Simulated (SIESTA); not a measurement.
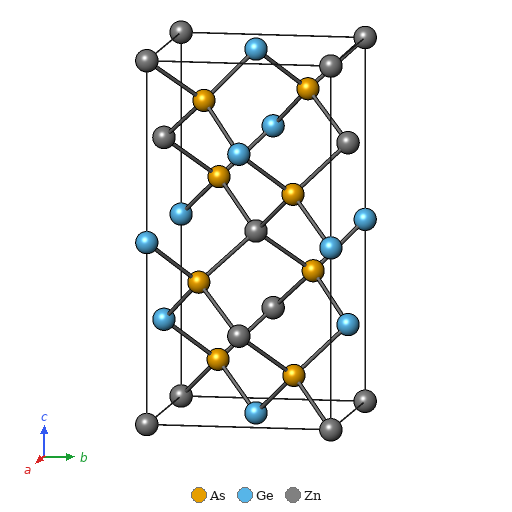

System: ZnGeAs₂, space group I-42d (No. 122). The picture shows the conventional cell.

The given structure:
```
CELL_PARAMETERS angstrom
-2.83500 2.83500 5.57500
2.83500 -2.83500 5.57500
2.83500 2.83500 -5.57500
ATOMIC_POSITIONS crystal
As 0.13900 0.62500 0.01400
As 0.87500 0.86100 0.48600
As 0.61100 0.12500 0.98600
As 0.37500 0.38900 0.51400
Ge 0.25000 0.75000 0.50000
Ge 0.50000 0.50000 0.00000
Zn 0.75000 0.25000 0.50000
Zn 0.00000 0.00000 0.00000
```

How it was computed, with SIESTA 5.4.2: DFT in numerical atomic orbitals with pseudopotentials, no spin polarisation; energies at scaled volumes of the given cell, shape and fractions fixed, counted from the fit's minimum, third-order Birch-Murnaghan fit. Level: LDA.

- k mesh: 5×5×5
- occupations: Fermi–Dirac
- smearing width: 0.05 eV
- potentials: PseudoDojo 0.4 standard, converted to PSML, two zetas on semicore shells
- program settings: basis DZP, mesh cutoff 800 Ry

Predict the energy and pressure against volume. The volume takes the values 21.06, 21.51, 21.96, 22.40, 22.85, 23.30, 23.75 Å³/atom.

A third-order Birch–Murnaghan fit gives V0 = 22.13 Å³/atom, B0 = 76.2 GPa and B′ = 5.3. The energy is 13.75 meV/atom at volume 21.06 Å³/atom and 24.17 meV/atom at 23.75 Å³/atom; the lowest computed point is at volume 21.96 Å³/atom (0.34 meV/atom). The pressure falls from 4.31 GPa at volume 21.06 Å³/atom to −4.47 GPa at 23.75 Å³/atom, and changes sign near 22.14 Å³/atom.

```tsv
volume (Å³/atom)	energy (meV/atom)	pressure (GPa)
21.06	13.75	4.31
21.51	4.47	2.37
21.96	0.34	0.63
22.40	0.76	-0.89
22.85	5.19	-2.23
23.30	13.12	-3.41
23.75	24.17	-4.47
```

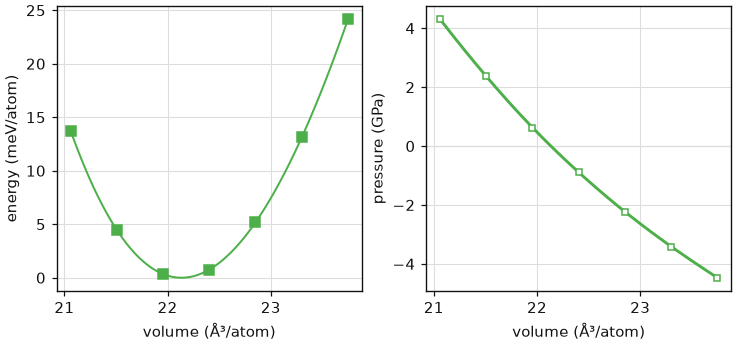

Keep in mind: mulliken charges of long orbitals; short basis over semicore shells; valence orbitals made in semicore potential; the atomic fractions, and in a volume scan the shape, are frozen while scaling, which makes layered, chain and framework solids too stiff.

Timing: the LDA equation of state behind this (8 atoms in its input) took 20 min (wall time) on one thread of Arm Neoverse V1. The host was shared with other jobs, which can slow a run.
